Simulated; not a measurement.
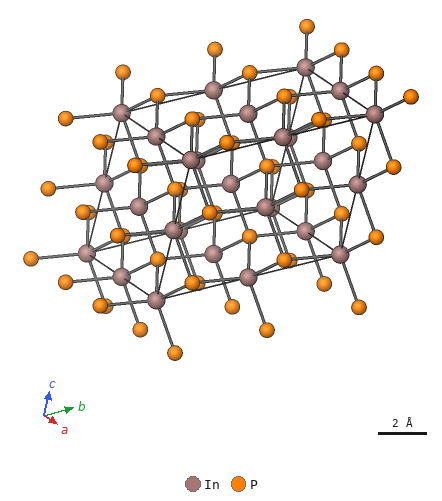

Starting frame of a dynamics run of a 16-atom cell of InP (set up in F-43m). Style: ball-and-stick. Shown: the reduced simulation cell, slightly off an axis. Bonds to atoms that aren't drawn are left out. Lengths and directions refer to the drawn axes.

Theory: DFT PBE, scalar-relativistic, plane waves, PAW.

The input:
```yaml
crystal:
  lattice:
    - [-5.861, -5.861, 0.0]
    - [-5.861, 0.0, -5.861]
    - [0.0, -5.861, -5.861]
  atoms:
    - { symbol: In, position: [0.5, 0.5, 0.5] }
    - { symbol: In, position: [0.0, 0.5, 0.5] }
    - { symbol: In, position: [0.5, 0.0, 0.5] }
    - { symbol: In, position: [0.0, 0.0, 0.5] }
    - { symbol: In, position: [0.5, 0.5, 0.0] }
    - { symbol: In, position: [0.0, 0.5, 0.0] }
    - { symbol: In, position: [0.5, 0.0, 0.0] }
    - { symbol: In, position: [0.0, 0.0, 0.0] }
    - { symbol: P, position: [0.125, 0.125, 0.125] }
    - { symbol: P, position: [0.625, 0.125, 0.125] }
    - { symbol: P, position: [0.125, 0.625, 0.125] }
    - { symbol: P, position: [0.625, 0.625, 0.125] }
    - { symbol: P, position: [0.125, 0.125, 0.625] }
    - { symbol: P, position: [0.625, 0.125, 0.625] }
    - { symbol: P, position: [0.125, 0.625, 0.625] }
    - { symbol: P, position: [0.625, 0.625, 0.625] }
basis:
  ecutwfc: 420
kpoints:
  mp_grid: { grid: [2, 2, 2], shift: [0.5, 0.5, 0.5] }
hamiltonian:
  xc: pbe
scf:
  occupations: { method: fermi_dirac, width: 0.02 }
  lower_state_search: "off"
  convergence: { dr2_threshold: 1.0e-07 }
output:
  forces: true
  stress: true
md:
  timestep: 3.0
  n_steps: 31
  ensemble: nvt_langevin
  temperature: 200.0
  initial_velocities: maxwell_boltzmann
  seed: 77849
  friction: 0.02
```

Command:
```bash
dft run input.yaml --threads 4 --pin off --max-ram 5120MiB --backend cpu --events-out ev --progress --plain --runs-dir out
```

### What does the trajectory do?

The mean temperature in the second half is 193 K (standard deviation 24 K). The potential energy in the second half lies on average 17.7 meV per atom above the first frame. The mean pressure there is 3.6 GPa. In the second half of the run the atoms are, in the root-mean-square, this far from where they began (common drift taken out): In 0.09 Å, P 0.07 Å. The run lasts only 93 fs, too short to tell vibration from diffusion.

Along the run (each row but the first and the last is the mean over the interval that it begins):

| time (fs) | potential energy (meV/atom) | T (K) | p (GPa) |
| --- | --- | --- | --- |
| 0.0 | 0.0 | 188 | 3.4 |
| 15.0 | 12.8 | 147 | 3.6 |
| 30.0 | 15.4 | 163 | 3.6 |
| 45.0 | 18.7 | 175 | 3.6 |
| 60.0 | 19.1 | 207 | 3.6 |
| 75.0 | 16.0 | 211 | 3.6 |
| 90.0 | 15.6 | 157 | 3.6 |

The paths of the atoms, magnified 5 times:

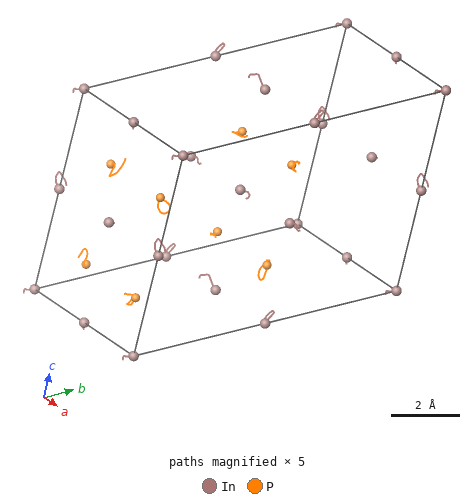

Cost: the PBE dynamics run behind this (16 atoms in its input) took 3.4 min of wall time on 4 threads (processor not recorded). The program was a development build.
